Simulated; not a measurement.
SnO: geometry relaxation (part 2 of 2)

Continued. System: SnO (slab, 8 atoms in the cell). Method: DFT PBE+D3(BJ), scalar-relativistic, plane waves, PAW, no spin polarisation; cutoff 420 eV, 8×8×1 k-mesh, Gaussian smearing of 0.1 eV. The structure derives from an entry of the Crystallography Open Database. The input holds or restrains some coordinates. It belongs to a series of runs on one base structure; here: clean slab, lower half held.

Geometry of the input (Å; fractional positions):
```
3.8371  0.0000  0.0000
0.0000  3.8371  0.0000
0.0000  0.0000  24.0788
Sn 0.5000  0.0000  0.3530
O  0.0000  0.0000  0.4011
O  0.5000  0.5000  0.4011
Sn 0.0000  0.5000  0.4492
Sn 0.5000  0.0000  0.5508
O  0.0000  0.0000  0.5989
O  0.5000  0.5000  0.5989
Sn 0.0000  0.5000  0.6470
```

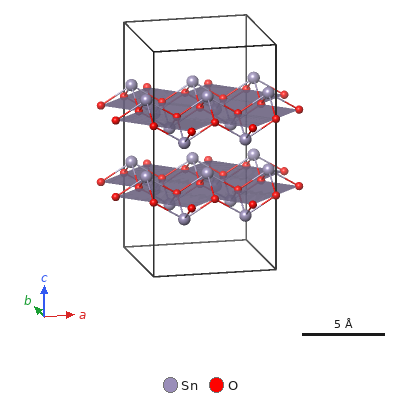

Fig. 1: The geometry at step 2 of the log (polyhedral view of the 2 × 2 repeat of the cell, with the vacuum cut short, seen slightly off an axis; polyhedra are completed across the faces of the cell).

Log, continued:
```
SCF iter   1: F=—  HF=-26368.096813 eV  |F-HF|=—  |Δ(HF+E_count)|=         —  Δρ=7.19e-4  dr2=1.98e-3  ethr=2.44e-5  p=0.002 e·Å  D=1.15e-3 V/Å  ΔV_dip=-0.03 eV  dr2_dipole=2.94e-6  V_vac-E_F(+/−)=3.98/4.01 eV  ⟨swp⟩=2.3  Hψ=1524  notcnv=0  defer=37
efield: sawtooth ramp at fractional position 0.9800 (handed on by an earlier solve), width 0.0400; the density the first Hamiltonian is built on has a dipole p = 0.002 e·Å; the dipole correction subtracts the counter field D = 1.15e-3 V/Å, which shifts the + side's vacuum level by -0.03 eV against the − side's; the planar-averaged density in the ramp window peaks in size at 3.9e-6 e/Å³
preconditioner: auto → Resta (q_TF=auto, 2.129 Å⁻¹)  ε∞=2.0  [insulator: Δε(μ)=1.076 eV  Ē_g=17.742 eV  σ=0.100 eV  W_gap=1.00  n_scr=60 (ndim 8)  ℏωp=17.6 eV  f_vac=0.568  D(μ)=0.00/eV (n_scr^D=0)  ε∞_Penn≈2.0  vacuum switching on, ρ_ref=2.3e-2 e/Å³]
SCF iter   2: F=—  HF=-26368.096257 eV  |F-HF|=—  |Δ(HF+E_count)|=   5.56e-4  Δρ=3.77e-4  dr2=3.81e-4  ethr=2.47e-6  p=0.003 e·Å  D=1.37e-3 V/Å  ΔV_dip=-0.03 eV  dr2_dipole=1.15e-5  V_vac-E_F(+/−)=3.98/4.01 eV  ⟨swp⟩=2.0  Hψ=1032  notcnv=0  defer=37
SCF iter   3: F=—  HF=-26368.096256 eV  |F-HF|=—  |Δ(HF+E_count)|=   9.26e-7  Δρ=2.57e-4  dr2=4.11e-4  ethr=4.76e-7  p=-0.001 e·Å  D=-4.53e-4 V/Å  ΔV_dip=0.01 eV  dr2_dipole=7.00e-5  V_vac-E_F(+/−)=4.01/4.00 eV  ⟨swp⟩=2.0  Hψ=961  notcnv=0  defer=37
SCF iter   4: F=—  HF=-26368.096187 eV  |F-HF|=—  |Δ(HF+E_count)|=   6.92e-5  Δρ=7.28e-5  dr2=1.37e-5  ethr=4.76e-7  p=0.002 e·Å  D=7.87e-4 V/Å  ΔV_dip=-0.02 eV  dr2_dipole=7.87e-7  V_vac-E_F(+/−)=3.99/4.01 eV  ⟨swp⟩=2.0  Hψ=863  notcnv=0  defer=37
SCF iter   5: F=—  HF=-26368.096075 eV  |F-HF|=—  |Δ(HF+E_count)|=   1.12e-4  Δρ=3.23e-5  dr2=4.34e-6  ethr=1.71e-8  p=0.001 e·Å  D=6.73e-4 V/Å  ΔV_dip=-0.02 eV  dr2_dipole=4.60e-8  V_vac-E_F(+/−)=3.99/4.01 eV  ⟨swp⟩=2.3  Hψ=1036  notcnv=0  defer=37
SCF iter   6: F=—  HF=-26368.096074 eV  |F-HF|=—  |Δ(HF+E_count)|=   4.57e-7  Δρ=7.63e-6  dr2=2.10e-7  ethr=5.43e-9  p=0.001 e·Å  D=7.04e-4 V/Å  ΔV_dip=-0.02 eV  dr2_dipole=1.23e-9  V_vac-E_F(+/−)=3.99/4.01 eV  ⟨swp⟩=2.0  Hψ=943  notcnv=0  defer=37
SCF iter   7: F=-26368.096074 eV  HF=-26368.096074 eV  |F-HF|=3.09e-9  |Δ(HF+E_count)|=   3.65e-8  Δρ=3.10e-6  dr2=4.23e-8  ethr=1.25e-10  p=0.001 e·Å  D=7.04e-4 V/Å  ΔV_dip=-0.02 eV  dr2_dipole=4.87e-11  V_vac-E_F(+/−)=3.99/4.01 eV  ⟨swp⟩=19.5  Hψ=6424  notcnv=0
SCF 3 converged in 7 iterations: F = -26368.096074 eV  dr2 = 4.23e-8
relax step   3: F+E_penalty+E_count = -26368.09607441 eV  Δ(F+E_penalty+E_count) = -7.169e-4 eV  max|allowed force component| = 3.684e-3 eV/Å  Δτ_max = 0.0213 Å  (7 SCF iters, accepted)
WARN: The output density's exchange-correlation potential varies sharply where the density is thin. Do not read a vacuum level from v_tot or v_xc, or from such a field of the output density. On a cell that repeats whose density bears no net charge and no dipole along the vacuum's axis use v_es (v_loc + v_h of the components); under efield.dipole_correction with no amplitude use v_es + v_field, which holds any external_charges[].barrier, or the levels of the report's work_function block, which leave it out; under a non-zero efield.amplitude the vacuum is tilted and has no level; on a cell that repeats and bears such a dipole with no correction it is tilted too, and efield.dipole_correction with no amplitude gives each side of its ramp a level where efield: is served; in a cell that repeats whose density bears a net charge (total_charge, or a fill off its count) it is curved and has none; of a slab under crystal.periodic whose density bears no net charge use v_es, which has a level on each side, short of where the two are joined; of another it falls or rises all the way out and has none; of a slab beside external_charges read slab_vacuum_level instead, which it has where they leave it neutral. The grid or the basis barely resolves most such structure, and the values can differ between equally converged runs; as a rule a tighter scf.convergence.dr2_threshold does not remove it. Where the density itself ripples (under the LDA too) a higher basis.ecutwfc lessens it. The files hold the spikes' plane waves up to the density's cutoff. Files: v_tot_of_output_density and the like, and their columns of v_z.tsv (output.write_potential); v_xc_of_output_density and the like, and their columns of v_comp_z.tsv (output.write_potential_components). Measured: with its Gaussian average of σ = 0.25 Å subtracted twice, the exchange-correlation potential is over 0.1 eV at 7 of the grid points where the equally averaged density (valence and model cores) is under 1e-3 e/Å³, and 0.128 eV at the most among them, at an averaged density of 9.4e-4 e/Å³. The input density's (outcome.potential() and, of a run that writes arrays, v_tot and v_xc) is over 0.1 eV, so measured, at 4 points of its own thin density, 0.130 eV at the most. See output.write_potential in the manual, Limitations
SCF converged after 7 iterations
Free energy (F): -26368.096074 eV
Harris-Foulkes:  -26368.096074 eV  (|F-HF|=3.09e-9)
Internal energy: -26368.096074 eV  (E = F + TS)
E sigma→0 (E₀):  -26368.096074 eV
Fermi energy:    1.587829 eV
Dipole field:    D = 0.000711 V/Å  (p = 0.001393 e·Å, saw-weighted, corrected)
Work function:   Φ+ = 3.9927 eV   Φ− = 4.0098 eV
Levels:          The Fermi level and band energies are counted from a zero that moves with the ramp; work functions are not
--- Per-component energies (eV) ---
  E_band       = -1040.143507
  E_kinetic    = 1445.664001
  E_local      = -66603.903228  (includes V_loc(G=0)·N_el)
  E_nonlocal   = 63.737873
  E_hartree    = 33187.947643
  E_xc         = -1825.286439
  E_vxc        = -760.096397  (∫ρ·V_xc dr)
  E_paw        = -17176.335936  (= ΣΔE_a)
  E_vpaw       = -1561.422495  (= ΣTr[D̂ρ^β])
  E_aug_tail   = 0.009589  (compensation charges beyond the density's cutoff)
  E_efield     = 0.000000  (sawtooth field / dipole correction)
  E_vefield    = -0.000963  (∫n·V_field dr)
  E_ewald      = 24541.522592
  E_disp       = -1.452169  (pairwise vdW)
  E_smearing   = -0.000000  (= −TS)
  E_closure    = -0.000000  (closes the sum)
  Σ components = -26368.096074   (vs F -26368.096074, Δ=0.00e0)
--- Forces (eV/Å), atoms counted from 1 ---
  atom   1  Sn    -0.00000000     0.00000000    -0.19110109
  atom   2  O     -0.00000000     0.00000000     0.01842296
  atom   3  O      0.00000000     0.00000000     0.01842296
  atom   4  Sn     0.00000000     0.00000000     0.15586714
  atom   5  Sn    -0.00000000     0.00000000    -0.00368410
  atom   6  O     -0.00000000     0.00000000    -0.00067516
  atom   7  O      0.00000000     0.00000000    -0.00067516
  atom   8  Sn     0.00000000     0.00000000     0.00362626
  max |Σ_I F_I| component: 2.04e-4 eV/Å
--- Band table (eV; the first three rows and the last of 15) ---
  k-point 0: bands = ["-20.4475", "-20.4186", "-20.0614", "-20.0498", "-20.0496", "-20.0496", "-20.0268", "-20.0184", "-20.0184", "-20.0117", "-20.0055", "-19.9824", "-19.9634", "-19.9598", "-19.9395", "-19.9395", "-19.9392", "-19.9320", "-19.9281", "-19.9281", "-18.5166", "-18.4471", "-16.0207", "-15.9830", "-7.2602", "-6.3631", "-4.5738", "-4.5738", "-4.4752", "-4.4752", "-4.3172", "-2.6392", "-1.9292", "-1.8733", "-1.6002", "-1.6002", "-1.5301", "-1.5301", "-0.1564", "1.0111", "3.1778", "3.2647", "3.4067", "4.7701", "4.7701", "5.3942", "5.5352", "5.6904"]
  k-point 1: bands = ["-20.4397", "-20.4115", "-20.0729", "-20.0506", "-20.0486", "-20.0440", "-20.0349", "-20.0209", "-20.0154", "-20.0095", "-20.0087", "-19.9874", "-19.9819", "-19.9707", "-19.9629", "-19.9600", "-19.9376", "-19.9291", "-19.9242", "-19.9184", "-18.3920", "-18.3249", "-16.0943", "-16.0556", "-7.1777", "-6.3669", "-4.6396", "-4.5294", "-4.4758", "-4.3797", "-4.2748", "-3.1564", "-2.1033", "-2.0626", "-1.7348", "-1.6647", "-1.6477", "-1.2614", "-0.1138", "1.0453", "3.4301", "3.6000", "3.8044", "4.0115", "4.9221", "5.5126", "5.6932", "5.7053"]
  k-point 2: bands = ["-20.4180", "-20.3914", "-20.1488", "-20.1192", "-20.0489", "-20.0442", "-20.0275", "-20.0214", "-20.0166", "-20.0145", "-20.0139", "-20.0050", "-19.9901", "-19.9658", "-19.9634", "-19.9554", "-19.9368", "-19.9310", "-19.9176", "-19.9130", "-18.0660", "-18.0035", "-16.3158", "-16.2744", "-6.9379", "-6.3476", "-4.8607", "-4.4761", "-4.3398", "-4.1917", "-4.1021", "-4.0335", "-2.4449", "-2.4113", "-2.1052", "-2.0351", "-1.7620", "-0.8768", "-0.0462", "0.7636", "3.3470", "4.2336", "4.2818", "4.6698", "4.7695", "5.0828", "5.3684", "6.0981"]
  k-point 14: bands = ["-20.3782", "-20.3782", "-20.3480", "-20.3480", "-20.0536", "-20.0413", "-20.0199", "-20.0092", "-20.0060", "-20.0055", "-19.9713", "-19.9676", "-19.9502", "-19.9450", "-19.9450", "-19.9384", "-19.9193", "-19.9193", "-19.8968", "-19.8929", "-16.8944", "-16.8944", "-16.8399", "-16.8399", "-7.3902", "-7.3723", "-7.2928", "-7.2706", "-3.8208", "-3.8208", "-3.5576", "-3.5576", "-0.9590", "-0.9566", "-0.9487", "-0.9394", "-0.8862", "-0.8747", "-0.3750", "-0.3568", "2.1236", "2.1236", "3.9753", "3.9753", "4.9352", "4.9352", "6.3248", "6.3479"]
--- Relaxed structure (3 steps of the walk, 3 accepted, 0 SCFs on fresh bases) ---
  F+E_penalty+E_count = -26368.09607441 eV   max|allowed force component| = 3.684e-3 eV/Å
  atoms:
    - { symbol: Sn, position: [0.5000000000000001, 0.0, 0.35300716830000006] }
    - { symbol: O, position: [0.0, 0.0, 0.4011137674] }
    - { symbol: O, position: [0.5000000000000001, 0.5000000000000001, 0.4011137674] }
    - { symbol: Sn, position: [0.0, 0.5000000000000001, 0.4492203664] }
    - { symbol: Sn, position: [0.5000000000000001, 0.0, 0.5517972091197545] }
    - { symbol: O, position: [5.0506082192547625e-34, 0.0, 0.6002584274595599] }
    - { symbol: O, position: [0.5000000000000001, 0.5000000000000001, 0.6002584274595599] }
    - { symbol: Sn, position: [3.137023738667554e-36, 0.5000000000000001, 0.6488198836266024] }
```

Trajectory as extended XYZ (Å, eV, eV/Å), 3 frames, from step=1 to step=3:
```
8
Lattice="3.8371 0.0000 0.0000 0.0000 3.8371 0.0000 0.0000 0.0000 24.0788" Properties=species:S:1:pos:R:3:forces:R:3 step=1 energy=-26368.09414
Sn    1.9185    0.0000    8.5000    0.0000   0.0000  -0.1871
O     0.0000    0.0000    9.6584    0.0000   0.0000   0.0148
O     1.9185    1.9185    9.6584    0.0000   0.0000   0.0148
Sn    0.0000    1.9185   10.8167    0.0000   0.0000   0.1383
Sn    1.9185    0.0000   13.2621    0.0000   0.0000  -0.1384
O     0.0000    0.0000   14.4205    0.0000   0.0000  -0.0147
O     1.9185    1.9185   14.4205    0.0000   0.0000  -0.0147
Sn    0.0000    1.9185   15.5788    0.0000   0.0000   0.1871
8
Lattice="3.8371 0.0000 0.0000 0.0000 3.8371 0.0000 0.0000 0.0000 24.0788" Properties=species:S:1:pos:R:3:forces:R:3 step=2 energy=-26368.09536
Sn    1.9185    0.0000    8.5000    0.0000   0.0000  -0.1923
O     0.0000    0.0000    9.6584    0.0000   0.0000   0.0193
O     1.9185    1.9185    9.6584    0.0000   0.0000   0.0193
Sn    0.0000    1.9185   10.8167    0.0000   0.0000   0.1620
Sn    1.9185    0.0000   13.2951    0.0000   0.0000   0.0896
O     0.0000    0.0000   14.4677    0.0000   0.0000   0.0093
O     1.9185    1.9185   14.4677    0.0000   0.0000   0.0093
Sn    0.0000    1.9185   15.6441    0.0000   0.0000  -0.1173
8
Lattice="3.8371 0.0000 0.0000 0.0000 3.8371 0.0000 0.0000 0.0000 24.0788" Properties=species:S:1:pos:R:3:forces:R:3 step=3 energy=-26368.09607
Sn    1.9185    0.0000    8.5000    0.0000   0.0000  -0.1911
O     0.0000    0.0000    9.6584    0.0000   0.0000   0.0184
O     1.9185    1.9185    9.6584    0.0000   0.0000   0.0184
Sn    0.0000    1.9185   10.8167    0.0000   0.0000   0.1559
Sn    1.9185    0.0000   13.2866    0.0000   0.0000  -0.0037
O     0.0000    0.0000   14.4535    0.0000   0.0000  -0.0007
O     1.9185    1.9185   14.4535    0.0000   0.0000  -0.0007
Sn    0.0000    1.9185   15.6228    0.0000   0.0000   0.0036
```

Results in brief:

```json
{"quantity": "outcome", "value": "converged under the restraints of the input"}
{"quantity": "electrons treated", "value": "80"}
{"quantity": "free energy", "value": "−26368.0961 eV"}
{"quantity": "vacuum level above the Fermi level, top face", "value": "3.99 eV"}
{"quantity": "vacuum level above the Fermi level, bottom face", "value": "4.01 eV"}
{"quantity": "Fermi energy", "value": "1.588 eV"}
{"quantity": "gap on the k-point mesh", "value": "1.08 eV"}
{"quantity": "final volume", "value": "354.52 Å³"}
{"quantity": "vacuum level above the Fermi level (upper face)", "value": "3.99 eV"}
{"quantity": "largest force (length of the vector) at the end, held atoms and coordinates included", "value": "0.191 eV/Å"}
{"quantity": "hardware", "value": "2 threads of Arm Neoverse V2, 24 GiB of memory available, shared host"}
{"quantity": "wall time", "value": "33 s (CPU time 65 s)"}
{"quantity": "peak memory", "value": "0.62 GiB"}
```

Notes:

Warnings of the run: the exchange-correlation potential is rough where the density is thin.
